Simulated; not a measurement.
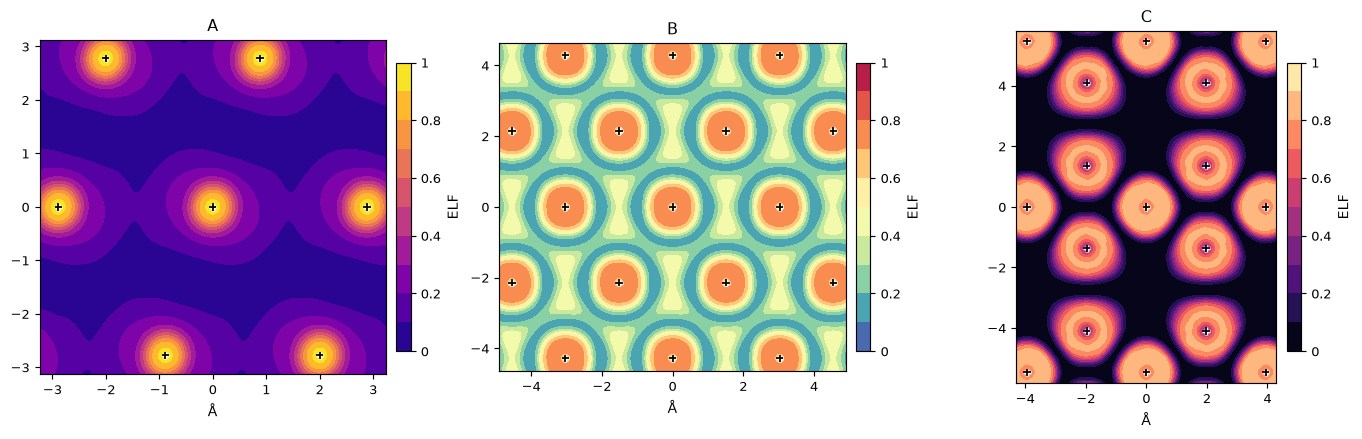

The ELF of 3 systems, each on a plane through atoms (crosses mark nuclei in the plane).

Computed with Kohn-Sham DFT of a periodic cell, PBE, built-in PAW.

System 1: CaF₂, the (100) plane of the conventional cell. Space group Immm; computed pressure about 2 GPa in this cell.

```xyz
6
Lattice="2.6764 -2.6764 0.0000 2.7856 2.7856 0.0000 0.0000 0.0000 5.4620" Properties=species:S:1:pos:R:3 pbc="T T T"
Ca    0.0000    0.0000    0.0000
Ca    2.7310    0.0546    2.7310
F     1.3382   -1.3382    1.3655
F     1.3928    1.3928    4.0965
F     1.3928    1.3928    1.3655
F     1.3382   -1.3382    4.0965
```

System 2: V, the (11̄0) plane of the conventional cell. Space group Im-3m; computed pressure about −5 GPa in this cell; the program warned that a starting moment wasn't kept; spin-polarised, but the moments vanished.

System 3: CuO, the (001) plane of the conventional cell. Space group P-1; computed pressure about 7 GPa in this cell.

```xyz
4
Lattice="2.3333 1.6996 0.0000 2.3504 -1.7230 0.0000 0.8500 -0.0043 -5.0579" Properties=species:S:1:pos:R:3 pbc="T T T"
Cu    1.6002   -0.8636   -2.5289
Cu    1.1666    0.8498    0.0000
O     2.5565    0.2152   -1.2621
O     2.9772   -0.2428   -3.7958
```

> Which map belongs to which system?

Panel A is system 3, CuO: the plane holds Cu. Panel B is system 2, V: the plane holds V. V–V (2.62 Å): the ELF is about 0.25 at the midpoint (no localised pair shows between them). Panel C is system 1, CaF₂: the plane holds Ca and F. Ca–F (2.40 Å): the ELF peaks at about 0.80 in the valence shell of F, 0.6 Å from its nucleus, and drops to about 0 between the two atoms; a largely ionic contact.

Wall time of the runs: PBE band structure (3 atoms), 1.2 s on 2 threads of AMD EPYC 9R45 (Zen 5); PBE single point, 1.5 s on 2 threads of Intel Xeon Platinum 8488C (Sapphire Rapids); PBE relaxation (4 atoms), 5.7 s on 2 threads of AMD EPYC 9R45 (Zen 5). Launch command: `dft run input.yaml --threads 2 --pin off --max-ram 5632MiB --backend cpu --events-out ev --progress --plain --runs-dir out`. Each time covers all that its run computed. The hosts were shared, so the times are rough. The program was a development build.
